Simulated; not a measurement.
**Run report: In$_{26}$As$_{27}$ (charge −1), single-point calculation (part 1 of 2)**

System: In$_{26}$As$_{27}$ (defect cell, 53 atoms in the cell, total charge −1).
Method: DFT PBE, scalar-relativistic, plane waves, PAW, spin-polarised.

The structure derives from an entry of the Crystallography Open Database.

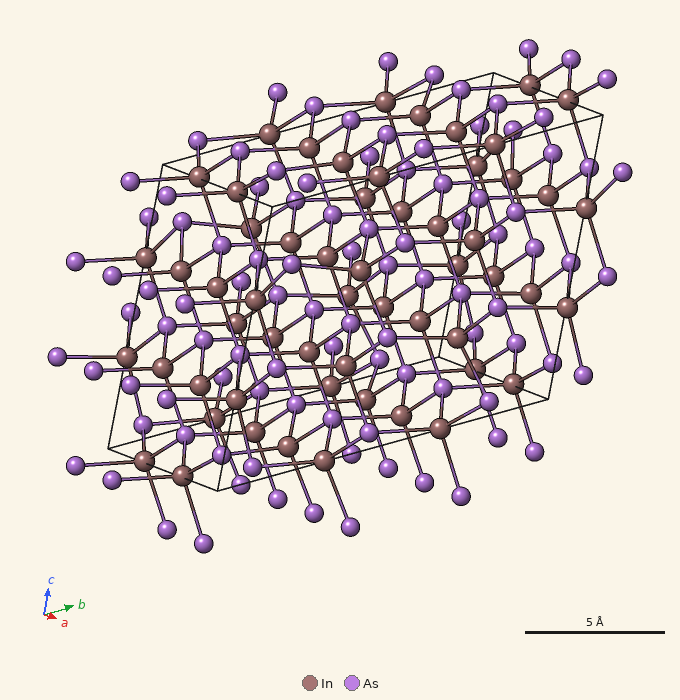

**Figure 1.** The input geometry (ball-and-stick view of the cell of the calculation, seen slightly off an axis; bonded neighbours outside the cell are drawn too). An atom can appear more than once, as a periodic image. Near neighbours in the periodic cell (some may lie outside the picture): In has 4 As at 2.61 to 2.66 Å; As has 3 In at 2.63 to 2.64 Å; As has 4 In at 2.61 to 2.66 Å.

### Summary

```csv
quantity,value
outcome,converged
electrons treated,744
free energy,−276649.5753 eV
Fermi energy,7.823 eV
gap on the k-point mesh,none (metallic)
net moment of the cell,1.39 μB
integrated absolute moment,1.45 μB
largest force (length of the vector),0.061 eV/Å
hardware,"8 threads of Arm Neoverse V2, 24 GiB of memory available, shared host"
wall time,1.9 min (CPU time 15 min)
peak memory,3.7 GiB
```

### Remarks

The program warns: the state was not tested for a lower one. The cell is charged and computed with a neutralising background, so its energy and pressure depend on the cell and aren't those of a real crystal. The k-point mesh is coarse for a cell of this size, so the results may not be converged.

### Input
```yaml
crystal:
  lattice:
    - [0.0, 9.054, 9.054]
    - [9.054, 0.0, 9.054]
    - [9.054, 9.054, 0.0]
  atoms:
    - { symbol: In, position: [0.0029206538, 0.0034301946, 0.3217169668] }
    - { symbol: In, position: [0.003099863, 0.003122402, 0.6714862487] }
    - { symbol: In, position: [0.0033271339, 0.3213090077, 0.0034397586] }
    - { symbol: In, position: [0.0001395846, 0.3333391073, 0.3331184002] }
    - { symbol: In, position: [0.0032802109, 0.3215379848, 0.6717129143] }
    - { symbol: In, position: [0.0032209927, 0.6714704981, 0.0035518446] }
    - { symbol: In, position: [0.0029631075, 0.6713585895, 0.3221071854] }
    - { symbol: In, position: [-0.0004245822, 0.6667887113, 0.6665466767] }
    - { symbol: In, position: [0.3214325554, 0.0034651147, 0.0032090576] }
    - { symbol: In, position: [0.3330401686, 0.0004117355, 0.333325713] }
    - { symbol: In, position: [0.3211261521, 0.0034898897, 0.6716501296] }
    - { symbol: In, position: [0.3328780614, 0.3331659518, 0.0004553933] }
    - { symbol: In, position: [0.3330407468, 0.3330806071, 0.3332736586] }
    - { symbol: In, position: [0.3323136875, 0.3325860538, 0.6675443368] }
    - { symbol: In, position: [0.3215236975, 0.6715393207, 0.0033217956] }
    - { symbol: In, position: [0.3325051671, 0.6672954061, 0.3327372338] }
    - { symbol: In, position: [0.3323179727, 0.6675581899, 0.6674222326] }
    - { symbol: In, position: [0.6711184099, 0.003225343, 0.003485068] }
    - { symbol: In, position: [0.6711616283, 0.0035748918, 0.3215930395] }
    - { symbol: In, position: [0.6665276779, -0.0003201509, 0.6668918115] }
    - { symbol: In, position: [0.6710550505, 0.3221818939, 0.0033940065] }
    - { symbol: In, position: [0.6672816158, 0.3325329617, 0.3325324696] }
    - { symbol: In, position: [0.6672276827, 0.3325832948, 0.6674547629] }
    - { symbol: In, position: [0.6662001053, 0.6668697192, -0.0002832601] }
    - { symbol: In, position: [0.667504404, 0.6675915338, 0.3323635951] }
    - { symbol: In, position: [0.6665151549, 0.6666208643, 0.6670223951] }
    - { symbol: As, position: [0.0711655283, 0.0707839633, 0.0715162426], spin: 0.2 }
    - { symbol: As, position: [0.0823701608, 0.0826920058, 0.4173157305] }
    - { symbol: As, position: [0.0707130074, 0.0713378408, 0.7859159035], spin: 0.2 }
    - { symbol: As, position: [0.0822173469, 0.4174198304, 0.082469469] }
    - { symbol: As, position: [0.0824074249, 0.417300239, 0.4175084511] }
    - { symbol: As, position: [0.0820236438, 0.4160196492, 0.7510682102] }
    - { symbol: As, position: [0.0715899883, 0.7854177739, 0.0717593742], spin: 0.2 }
    - { symbol: As, position: [0.0821706335, 0.7508482604, 0.415814182] }
    - { symbol: As, position: [0.0819381313, 0.7505843424, 0.7511862105] }
    - { symbol: As, position: [0.4170077492, 0.0825367469, 0.0827212162] }
    - { symbol: As, position: [0.4172311116, 0.0824832101, 0.4176668001] }
    - { symbol: As, position: [0.4157693396, 0.082335827, 0.7505902221] }
    - { symbol: As, position: [0.4170325988, 0.4173357632, 0.0826908231] }
    - { symbol: As, position: [0.4166588776, 0.4165134629, 0.4169069061] }
    - { symbol: As, position: [0.4164968212, 0.4168793716, 0.7497603946] }
    - { symbol: As, position: [0.4155519261, 0.7509593015, 0.0824999587] }
    - { symbol: As, position: [0.4169085891, 0.749727841, 0.4167362928] }
    - { symbol: As, position: [0.4158321397, 0.7510943878, 0.7506130293] }
    - { symbol: As, position: [0.7848970577, 0.072032824, 0.071156214], spin: 0.2 }
    - { symbol: As, position: [0.7502889152, 0.0822259506, 0.4161637143] }
    - { symbol: As, position: [0.7506176392, 0.0821953839, 0.7510034219] }
    - { symbol: As, position: [0.7509536183, 0.4160806365, 0.082201678] }
    - { symbol: As, position: [0.7494674391, 0.4169496613, 0.4166626561] }
    - { symbol: As, position: [0.7507677733, 0.4159557443, 0.7508600371] }
    - { symbol: As, position: [0.7508602315, 0.7506817997, 0.0820151272] }
    - { symbol: As, position: [0.750440349, 0.7511545988, 0.4162123449] }
    - { symbol: As, position: [0.7499273284, 0.7499848842, 0.7499906334] }
magnetization:
  spin_polarized: true
total_charge: -1
basis:
  ecutwfc: 420
  fft_grid_basis: typed
kpoints:
  mp_grid: { grid: [1, 1, 1] }
hamiltonian:
  xc: pbe
  pseudopotentials: { kind: paw }
scf:
  occupations: { method: gaussian, width: 0.05 }
output:
  forces: true
  stress: false
  eigenvalues: true
  bader: true
  write_density: true
  volumetric_format: npy
  populations: true
```

Launched with:
```bash
dft run input.yaml --threads 8 --pin off --max-ram 16384MiB --backend cpu --events-out ev --progress --plain --runs-dir out
```

### Output
```
Engine: dft, aarch64-unknown-linux-gnu
Pseudopotentials: kind: paw
Pseudopotential: In, paw, valence charge 13, recommended cutoff 420 eV (normal), In.paw
Pseudopotential: As, paw, valence charge 15, recommended cutoff 420 eV (normal), As.paw
Functional definition: PBE
  parameter kappa = 0.804
  parameter beta = 0.06672455060314922
  exchange = pbe_x(kappa = kappa, mu = beta*pi^2/3)
  correlation = pbe_c(beta = beta)
Crystal: 53 atoms, lattice volume = 1484.402 Å³
Basis set: ecut = 420 eV, 29003 PW (Γ), exchange–correlation on 180×180×180 points (8 copies of the dense FFT grid, shifted against one another)
Bands: 447, of which v1, the nominal top of the filled ones, is band 372 counted from 1 (371 counted from 0)
Symmetry: 1 space group operations
Space group: P1 (ITA 1), of the structure as read, at distance tolerance 1.1e-4 Å
Magnetic group: BNS 1.1 (UNI 1), of the structure as read, at distance tolerance 1.1e-4 Å
k-points: 1
Non-local potential: In, projectors of the file, l = 0: 2, l = 1: 2, l = 2: 2, l = 3: 2
Non-local potential: As, projectors of the file, l = 0: 2, l = 1: 2, l = 2: 3, l = 3: 1
PAW form: soft (Blöchl's): semilocal exchange-correlation on the pseudo side does not see the compensation charge
PAW one-centre angular grid: In, 590 points (default); XC on 64 Gauss nodes
PAW one-centre angular grid: As, 590 points (default); XC on 64 Gauss nodes
Initial density: superposition of atomic densities (chi_scale 0.1, normalization cell)
Starting moments: Σ|m| = 0.8 μB on 4 of 53 sites
Initial wavefunctions: pseudopotential atomic-orbital guess
Functional: x = pbe(κ = 0.804, μ = 0.2195149727645171), c = pbe(β = 0.06672455060314922)
SCF iter   1: F=—  HF=-276656.880694 eV  |F-HF|=—  |Δ(HF+E_count)|=         —  Δρ=1.79e-2 (↑1.79e-2 ↓1.75e-2)  dr2=2.99e1  dr2_m=1.94e-1  M=0.620 μB ∫|m|=0.632 μB  β_m=0.30  ethr=3.10e-3  ⟨swp⟩=6.0  Hψ=3476  notcnv=0  defer=34
preconditioner: auto → Resta (q_TF=auto, 2.432 Å⁻¹)  ε∞=3.5  [insulator: Δε(μ)=0.089 eV  Ē_g=13.269 eV  σ=0.050 eV  W_gap=0.55  n_scr=338 (ndim 8)  ℏωp=21.0 eV  f_vac=0.007  D(μ)=60.50/eV (n_scr^D=530)  ε∞_Penn≈3.5]
spin=Collinear: Resta preconditioning applied to the charge; magnetization (m = ρ↑ − ρ↓) channel mixes plain (no charge-response kernel on spin).
SCF iter   2: F=—  HF=-276651.835518 eV  |F-HF|=—  |Δ(HF+E_count)|=    5.05e0  Δρ=1.24e-2 (↑1.24e-2 ↓1.20e-2)  dr2=1.20e1  dr2_m=9.63e-2  M=0.805 μB ∫|m|=0.816 μB  β_m=0.30  ethr=3.10e-3  ⟨swp⟩=2.0  Hψ=1046  notcnv=0  defer=130
preconditioner: auto → Kerker (q_TF=auto, 2.432 Å⁻¹)  [metal: Δε(μ)=0.023 eV  Ē_g=13.480 eV  σ=0.050 eV  W_gap=0.24  n_scr=338 (ndim 8)  ℏωp=21.0 eV  f_vac=0.016  D(μ)=76.23/eV (n_scr^D=724)]
spin=Collinear: Kerker preconditioning applied to the charge; magnetization (m = ρ↑ − ρ↓) channel mixes plain (no charge-response kernel on spin).
SCF iter   3: F=—  HF=-276649.534323 eV  |F-HF|=—  |Δ(HF+E_count)|=    2.30e0  Δρ=5.80e-3 (↑5.80e-3 ↓5.57e-3)  dr2=2.18e0  dr2_m=4.76e-2  M=0.764 μB ∫|m|=0.783 μB  β_m=0.30  ethr=1.61e-3  ⟨swp⟩=2.0  Hψ=988  notcnv=0  defer=130
SCF iter   4: F=—  HF=-276649.520261 eV  |F-HF|=—  |Δ(HF+E_count)|=   1.41e-2  Δρ=2.62e-3 (↑2.62e-3 ↓2.55e-3)  dr2=6.65e-1  dr2_m=2.36e-2  M=0.757 μB ∫|m|=0.780 μB  β_m=0.30  ethr=2.94e-4  ⟨swp⟩=2.0  Hψ=1046  notcnv=0  defer=130
SCF iter   5: F=—  HF=-276649.520231 eV  |F-HF|=—  |Δ(HF+E_count)|=   3.01e-5  Δρ=1.57e-3 (↑1.57e-3 ↓1.55e-3)  dr2=1.30e-1  dr2_m=1.18e-2  M=0.752 μB ∫|m|=0.779 μB  β_m=0.30  ethr=8.94e-5  ⟨swp⟩=3.0  Hψ=1182  notcnv=0  defer=130
SCF iter   6: F=—  HF=-276649.566580 eV  |F-HF|=—  |Δ(HF+E_count)|=   4.63e-2  Δρ=9.84e-4 (↑9.84e-4 ↓9.27e-4)  dr2=2.74e-2  dr2_m=5.84e-3  M=0.774 μB ∫|m|=0.804 μB  β_m=0.30  ethr=1.75e-5  ⟨swp⟩=2.0  Hψ=1528  notcnv=0  defer=130
SCF iter   7: F=—  HF=-276649.571273 eV  |F-HF|=—  |Δ(HF+E_count)|=   4.69e-3  Δρ=6.43e-4 (↑6.17e-4 ↓6.43e-4)  dr2=9.38e-3  dr2_m=2.90e-3  M=0.797 μB ∫|m|=0.829 μB  β_m=0.30  ethr=3.68e-6  ⟨swp⟩=2.0  Hψ=1279  notcnv=0  defer=130
SCF iter   8: F=—  HF=-276649.575542 eV  |F-HF|=—  |Δ(HF+E_count)|=   4.27e-3  Δρ=4.31e-4 (↑3.16e-4 ↓4.31e-4)  dr2=2.84e-3  dr2_m=1.45e-3  M=0.815 μB ∫|m|=0.849 μB  β_m=1.00  ethr=1.26e-6  ⟨swp⟩=2.0  Hψ=1509  notcnv=0  defer=130
SCF iter   9: F=—  HF=-276649.573475 eV  |F-HF|=—  |Δ(HF+E_count)|=   2.07e-3  Δρ=7.91e-5 (↑7.11e-5 ↓7.91e-5)  dr2=5.41e-4  dr2_m=2.39e-5  M=0.872 μB ∫|m|=0.913 μB  β_m=1.00  ethr=3.81e-7  ⟨swp⟩=2.0  Hψ=1512  notcnv=0  defer=130
SCF iter  10: F=—  HF=-276649.573861 eV  |F-HF|=—  |Δ(HF+E_count)|=   3.86e-4  Δρ=6.21e-5 (↑5.42e-5 ↓6.21e-5)  dr2=3.51e-4  dr2_m=2.30e-5  M=0.927 μB ∫|m|=0.973 μB  β_m=1.00  ethr=7.27e-8  ⟨swp⟩=2.0  Hψ=1509  notcnv=0  defer=130
SCF iter  11: F=—  HF=-276649.574088 eV  |F-HF|=—  |Δ(HF+E_count)|=   2.27e-4  Δρ=5.37e-5 (↑5.37e-5 ↓4.59e-5)  dr2=6.01e-5  dr2_m=2.29e-5  M=0.981 μB ∫|m|=1.031 μB  β_m=1.00  ethr=4.72e-8  ⟨swp⟩=2.0  Hψ=1512  notcnv=0  defer=130
SCF iter  12: F=—  HF=-276649.574959 eV  |F-HF|=—  |Δ(HF+E_count)|=   8.71e-4  Δρ=4.85e-5 (↑4.85e-5 ↓4.52e-5)  dr2=4.67e-5  dr2_m=2.31e-5  M=1.034 μB ∫|m|=1.087 μB  β_m=1.00  ethr=8.07e-9  ⟨swp⟩=2.0  Hψ=1254  notcnv=0  defer=130
SCF iter  13: F=—  HF=-276649.575055 eV  |F-HF|=—  |Δ(HF+E_count)|=   9.58e-5  Δρ=4.30e-5 (↑4.30e-5 ↓4.21e-5)  dr2=2.18e-5  dr2_m=2.15e-5  M=1.085 μB ∫|m|=1.141 μB  β_m=1.00  ethr=6.28e-9  ⟨swp⟩=2.0  Hψ=1132  notcnv=0  defer=130
SCF iter  14: F=—  HF=-276649.575107 eV  |F-HF|=—  |Δ(HF+E_count)|=   5.27e-5  Δρ=3.79e-5 (↑3.73e-5 ↓3.79e-5)  dr2=4.07e-6  dr2_m=1.89e-5  M=1.132 μB ∫|m|=1.191 μB  β_m=1.00  ethr=2.93e-9  ⟨swp⟩=2.0  Hψ=1512  notcnv=0  defer=130
SCF iter  15: F=—  HF=-276649.575163 eV  |F-HF|=—  |Δ(HF+E_count)|=   5.59e-5  Δρ=3.58e-5 (↑3.32e-5 ↓3.58e-5)  dr2=5.31e-6  dr2_m=1.59e-5  M=1.175 μB ∫|m|=1.237 μB  β_m=1.00  ethr=5.47e-10  ⟨swp⟩=3.0  Hψ=1514  notcnv=0  defer=130
SCF iter  16: F=—  HF=-276649.575205 eV  |F-HF|=—  |Δ(HF+E_count)|=   4.20e-5  Δρ=3.18e-5 (↑2.97e-5 ↓3.18e-5)  dr2=4.54e-6  dr2_m=1.26e-5  M=1.214 μB ∫|m|=1.279 μB  β_m=1.00  ethr=5.47e-10  ⟨swp⟩=2.5  Hψ=1513  notcnv=0  defer=130
SCF iter  17: F=—  HF=-276649.575237 eV  |F-HF|=—  |Δ(HF+E_count)|=   3.12e-5  Δρ=2.70e-5 (↑2.70e-5 ↓2.66e-5)  dr2=2.86e-6  dr2_m=9.58e-6  M=1.247 μB ∫|m|=1.314 μB  β_m=0.30  ethr=5.47e-10  ⟨swp⟩=2.0  Hψ=1397  notcnv=0  defer=130
Mixer restart at iter 17: flushing history
spin-set hold released at iteration 17 (site moments' squared step at or under half its running peak, from the soft ceiling on): the magnetisation degrees of freedom join the quasi-Newton model from the next iteration; the mixer history was flushed
SCF iter  18: F=—  HF=-276649.575240 eV  |F-HF|=—  |Δ(HF+E_count)|=   3.78e-6  Δρ=2.44e-5 (↑2.44e-5 ↓2.44e-5)  dr2=2.53e-6  dr2_m=8.00e-6  M=1.254 μB ∫|m|=1.322 μB  β_m=0.65  ethr=3.85e-10  ⟨swp⟩=2.0  Hψ=1118  notcnv=0  defer=130
SCF iter  19: F=—  HF=-276649.575265 eV  |F-HF|=—  |Δ(HF+E_count)|=   2.47e-5  Δρ=1.64e-5 (↑1.52e-5 ↓1.64e-5)  dr2=1.85e-6  dr2_m=3.36e-6  M=1.292 μB ∫|m|=1.363 μB  β_m=0.82  ethr=3.40e-10  ⟨swp⟩=3.0  Hψ=1598  notcnv=0  defer=130
SCF iter  20: F=—  HF=-276649.575285 eV  |F-HF|=—  |Δ(HF+E_count)|=   2.00e-5  Δρ=1.04e-5 (↑1.00e-5 ↓1.04e-5)  dr2=8.88e-7  dr2_m=1.40e-6  M=1.332 μB ∫|m|=1.406 μB  β_m=0.91  ethr=2.49e-10  ⟨swp⟩=3.0  Hψ=1648  notcnv=0  defer=130
SCF iter  21: F=—  HF=-276649.575296 eV  |F-HF|=—  |Δ(HF+E_count)|=   1.10e-5  Δρ=1.72e-6 (↑1.65e-6 ↓1.72e-6)  dr2=3.96e-7  dr2_m=2.04e-8  M=1.394 μB ∫|m|=1.474 μB  β_m=0.85  ethr=1.19e-10  ⟨swp⟩=3.5  Hψ=1730  notcnv=0  defer=130
SCF iter  22: F=—  HF=-276649.575296 eV  |F-HF|=—  |Δ(HF+E_count)|=   7.42e-8  Δρ=1.18e-6 (↑1.09e-6 ↓1.18e-6)  dr2=1.04e-7  dr2_m=1.41e-8  M=1.393 μB ∫|m|=1.473 μB  β_m=0.92  ethr=5.32e-11  ⟨swp⟩=2.0  Hψ=1449  notcnv=0  defer=130
SCF iter  23: F=-276649.575296 eV  HF=-276649.575296 eV  |F-HF|=3.45e-8  |Δ(HF+E_count)|=   1.33e-7  Δρ=4.09e-7 (↑4.09e-7 ↓3.91e-7)  dr2=5.15e-8  dr2_m=1.17e-9  M=1.387 μB ∫|m|=1.465 μB  ethr=1.34e-11  ⟨swp⟩=13.0  Hψ=4611  notcnv=0
SCF 1 converged in 23 iterations: F = -276649.575296 eV  dr2 = 5.15e-8
  greatest PAW one-centre occupation: 0.999 electrons in one spin orbital (limit 2), on the As atom at site 26 (counted from 0), in its partial waves of l = 2
```

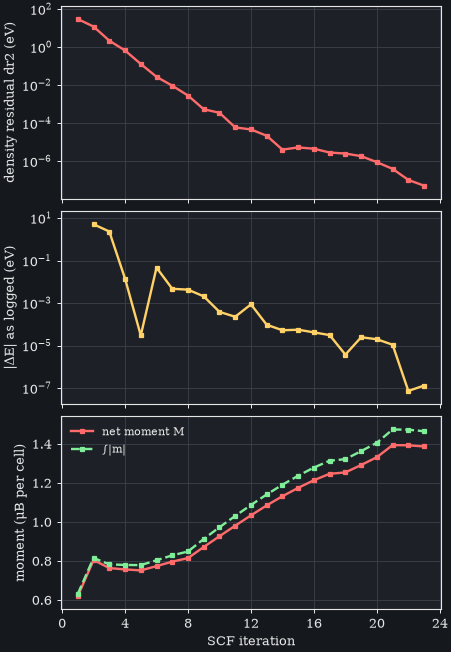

**Figure 2.** Convergence of the self-consistent field: density residual dr2, size of the energy change and magnetic moment against the SCF iteration. The residual falls almost steadily, with no more than small rises. The net moment goes from 0.6 to 1.4 μB per cell.

```
SCF converged after 23 iterations
Magnetization: 1.3866 μB (372.6933 up, 371.3067 down)
Absolute magnetization: 1.4527 μB (∫|ρ↑−ρ↓|, with the PAW one-centre terms)
Spin contamination: 0.0040 ħ² per cell (⟨S²⟩ above its minimum at these occupations)
```
